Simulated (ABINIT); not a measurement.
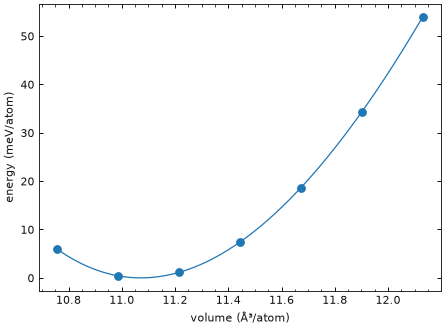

Plotted: energy against volume.

How it was computed, with ABINIT 10.8.3: plane-wave DFT, no spin polarisation; energies at scaled volumes of the given cell, shape and fractions fixed, counted from the fit's minimum, third-order Birch-Murnaghan fit. Level: LDA-Teter.

Question: For which of these solids was it computed?
A. PbSe, Fm-3m (No. 225)
B. GaN, F-43m (No. 216)
C. HgTe, F-43m (No. 216)

Answer: B, GaN: energy from 0.43 meV/atom to 53.99 meV/atom, V0 11.07 Å³/atom, B0 202 GPa. The others give: HgTe, energy from 0.46 meV/atom to 27.86 meV/atom, V0 33.55 Å³/atom, B0 47.6 GPa; PbSe, energy from 0.13 meV/atom to 43.12 meV/atom, V0 27.58 Å³/atom, B0 57.5 GPa.

For GaN, limits of the calculation: pressures at fixed basis lie under the slope of the energies; the cutoff is too low for a sound stress, which is left out.

For HgTe, limits of the calculation: pressures at fixed basis lie under the slope of the energies; spin-orbit coupling left out, heavy elements.

For PbSe, limits of the calculation: pressures at fixed basis lie under the slope of the energies; spin-orbit coupling left out, heavy elements; the cutoff is too low for a sound stress, which is left out.

Time and hardware: 3 timed runs behind this (LDA-Teter equation of state; inputs of 2 atoms) took 99 s to 4.8 min of wall time each, on one thread of various Arm Neoverse processors. Launch command: `abinit run.abi > log 2>&1`. The hosts were shared with other jobs, which can slow a run.
